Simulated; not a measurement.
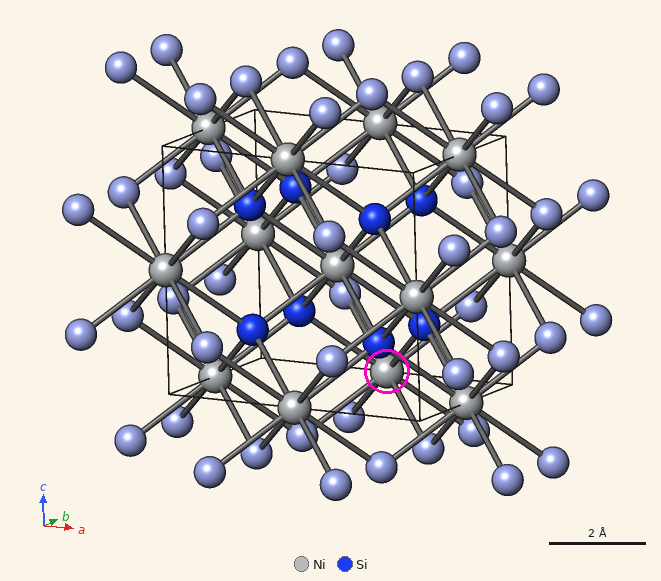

Ball-and-stick drawing of the structure, looking slightly off an axis. Lines trace the edges of the drawn cell (a repeat of the simulation cell). Atoms outside the box are added where they are bonded to one inside, in fainter colours.

Edges and angles: a = 5.669 Å, b = 5.369 Å, c = 5.313 Å, α = 94.21°, β = 92.27°, γ = 91.25°.

Pairs joined by sticks: Ni–Si up to 2.85 Å (cut-off distances).

Question: What ratio of elements does the structure have?

Answer: Si2Ni. The cell holds 8 Si, 4 Ni, counting shared atoms by their share.

Question: Look at the ringed atom: what is it and what does it bond to?

Answer: It is a nickel atom, bonded to eight Si in a distorted cubic arrangement at about 2.3 to 2.4 Å.

Question: What is Si bonded to?

Answer: Each Si has four Ni in a distorted tetrahedral arrangement at about 2.3 to 2.4 Å.

Question: What extended units do the bonds make?

Answer: The bonds build a three-dimensional framework.

Question: What structure would it have without the distortion?

Answer: It is a distorted form of a face-centred cubic structure, space group Fm-3m (No. 225) within 0.60 Å: fluorite (CaF₂ type).

The initial geometry was a structure as deposited in the Crystallography Open Database. The cell was then strained or its atoms displaced on purpose. The program was used for an electronic-structure calculation on it.

A run of the PBE single point behind this (3 atoms in its input) took 26 s (wall time) on one thread of Arm Neoverse V2, with a peak memory of 0.61 GiB. Command: `dft run input.yaml --threads 1 --pin off --max-ram 2560MiB --backend cpu --events-out ev --progress --plain --runs-dir out`. The host was shared with other jobs. The program was a development build.
